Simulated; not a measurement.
The structure in question:

```yaml
crystal:
  lattice:
    - [4.86765, 0.00000, 0.00000]
    - [0.00000, 4.86765, 0.00000]
    - [0.00000, 0.00000, 3.25703]
  atoms:
    - { symbol: Zr, position: [0.00000, 0.00000, 0.00000] }
    - { symbol: Zr, position: [0.50000, 0.50000, 0.50000] }
    - { symbol: O, position: [0.73782, 0.34934, 0.00000] }
    - { symbol: O, position: [0.23782, 0.15066, 0.50000] }
    - { symbol: O, position: [0.76218, 0.84934, 0.50000] }
    - { symbol: O, position: [0.26218, 0.65066, 0.00000] }
```

Question: Say what kind of structure these coordinates give.

Answer: The structure is one of ZrO2. Space group Pnnm (No. 58), lattice primitive orthorhombic. Cell content 2 Zr, 4 O; Z = 2. The Zr atoms are each bonded to six O in a distorted octahedral arrangement at 2.13 Å. The coordination shell of O holds three Zr at 2.13 Å. Some metal-metal contacts may not be counted. The bonds build a three-dimensional framework.

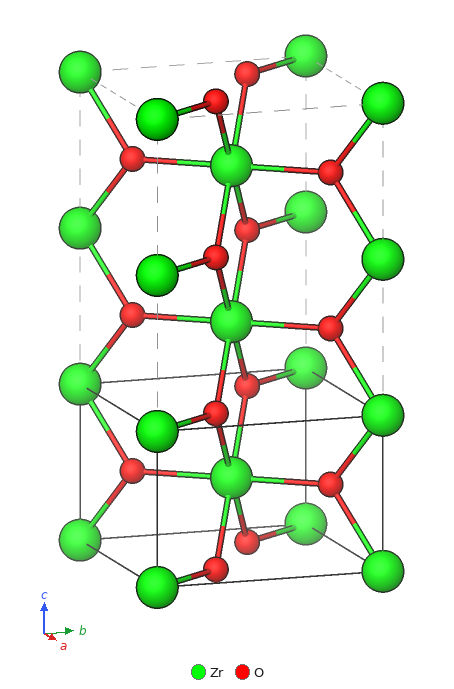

An orthographic ball-and-stick view of the structure, slightly off an axis. Shown are 1×1×3 repeats of the conventional unit cell, one of them outlined in solid lines.

Origin of the cell: a structure listed in the Materials Project. The cell was then strained or its atoms displaced on purpose. The program was used for an electronic-structure calculation on it.

At this level of theory the run's own cell isn't at rest (stretched, at -5 GPa), so its distances can differ from those at equilibrium, the more so the softer the solid.

Time and hardware: a run of the r2SCAN single point behind this (6 atoms in its input) took 11 s of wall time on 2 threads of AMD EPYC 7R32 (Zen 2), with a peak memory of 0.65 GiB. Command: `dft run input.yaml --threads 2 --pin off --max-ram 5120MiB --backend cpu --events-out ev --progress --plain --runs-dir out`. The host was shared with other jobs. The program was a development build.
